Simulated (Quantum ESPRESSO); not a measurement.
# CdO: 7 runs along one coordinate

System: CdO (2 atoms in the cell).
Method: Kohn-Sham DFT of a periodic cell, PBE, unnamed-code NC SR PBE, no spin polarisation (Quantum ESPRESSO 7.5).

The 7 runs differ only in the geometry, by an even scaling of the cell at fixed fractional positions. The structure derives from an entry of the Crystallography Open Database.

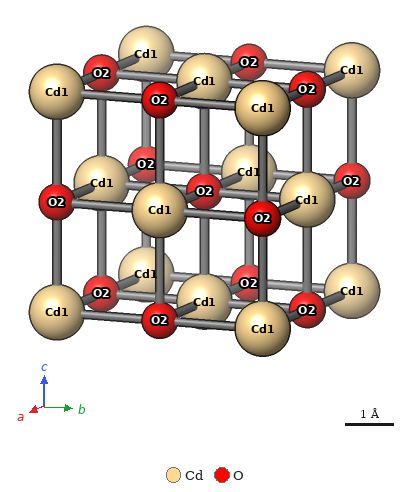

Figure 1. The structure of run 4 (ball-and-stick view of the cell 4 times as large as that of the calculation, set on its symmetry axes, seen slightly off an axis; atoms are numbered from 1 in the order of the input).

**Input of run 4**
```
&CONTROL
  calculation = 'scf'
  prefix = 'pwscf'
  outdir = './tmp'
  pseudo_dir = './pseudo'
  tprnfor = .true.
  tstress = .true.
  disk_io = 'nowf'
/
&SYSTEM
  ibrav = 0
  nat = 2
  ntyp = 2
  ecutwfc = 91
  nbnd = 20
  occupations = 'smearing'
  smearing = 'fd'
  degauss = 0.00367493
/
&ELECTRONS
  conv_thr = 4d-10
  electron_maxstep = 120
  mixing_beta = 0.5
/
ATOMIC_SPECIES
Cd   112.4140 Cd.upf
O     15.9990 O.upf
CELL_PARAMETERS angstrom
   0.0000000000    2.3495000000    2.3495000000
   2.3495000000    0.0000000000    2.3495000000
   2.3495000000    2.3495000000    0.0000000000
ATOMIC_POSITIONS crystal
Cd     0.0000000000    0.0000000000    0.0000000000
O      0.5000000000    0.5000000000    0.5000000000
K_POINTS automatic
10 10 10 0 0 0
```

Command:
```bash
OMP_NUM_THREADS=1 pw.x -in pw.in > pw.out
```

Run 6 differs from it as follows:
```diff
-   0.0000000000    2.3495000000    2.3495000000
-   2.3495000000    0.0000000000    2.3495000000
-   2.3495000000    2.3495000000    0.0000000000
+   0.0000000000    2.3804180193    2.3804180193
+   2.3804180193    0.0000000000    2.3804180193
+   2.3804180193    2.3804180193    0.0000000000
```

**Results, with one run withheld**

```csv
run,volume per atom (Å³),"free energy per atom, from the lowest run given (meV)",pressure (GPa)
1,12.191,63.29,16.92
2,12.451,39.16,12.84
3,12.710,21.27,9.20
4,12.970,8.97,5.94
5,13.229,1.67,3.02
6,13.488,?,?
7,13.748,0.00,−1.92
```

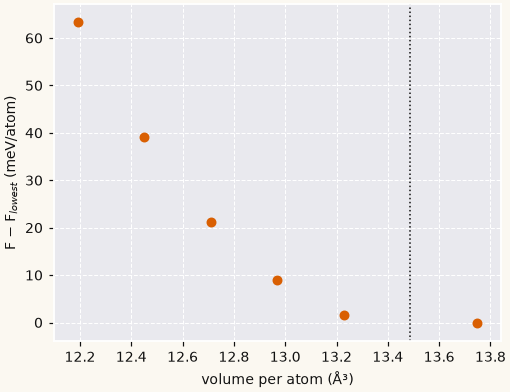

Figure 2. Free energy per atom of the runs given; the dotted line marks run 6.

Fit the runs given and predict run 6.

A cubic polynomial in V^(−2/3) (the Birch–Murnaghan form), fitted to the 6 runs given, misses them by at most 0.02 meV per atom. With x = V^(−2/3) − 0.18212 Å⁻², it reads F = 13.236 + 4796.2 x + 4.0166e+05 x² + 7.5131e+05 x³ (meV per atom). At run 6 it gives −1.17 meV per atom, and the run itself gives −1.17. The slope of the fit gives a pressure −dF/dV of 0.47 GPa there, and the run prints 0.41 GPa. The two needn't agree exactly: the fit is approximate, and the printed stress carries an error of its own. The fit has its minimum at 13.538 Å³ per atom, where V d²F/dV² gives 126 GPa: the bulk modulus at this level, since symmetry fixes the shape and the positions.

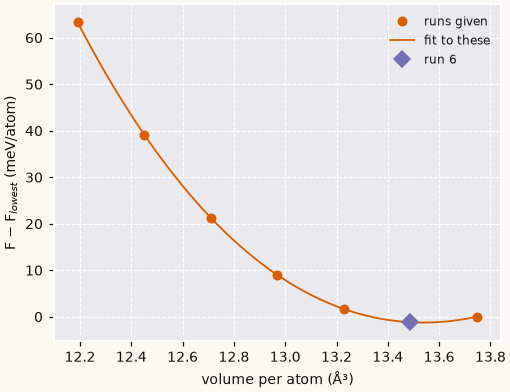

Figure 3. The fit and the withheld run.

**Some lines of the output (run 6)**
```
[...]
     total energy              =    -384.26820046 Ry
     total energy              =    -384.41425434 Ry
     total energy              =    -384.47123870 Ry
     total energy              =    -384.47172764 Ry
     total energy              =    -384.47176189 Ry
     total energy              =    -384.47176275 Ry
     total energy              =    -384.47176308 Ry
     total energy              =    -384.47176335 Ry
     total energy              =    -384.47176340 Ry
     the Fermi energy is    12.2086 ev
!    total energy              =    -384.47176340 Ry
     The total energy is F=E-TS. E is the sum of the following terms:
     Computing stress (Cartesian axis) and pressure
          total   stress  (Ry/bohr**3)                   (kbar)     P=        4.12
```

Run times: 7 timed runs behind this (PBE single point; inputs of 2 atoms) took 35 to 36 s of wall time each (median 35 s), on one thread of Arm Neoverse V2. The hosts were shared with other jobs, which can slow a run.
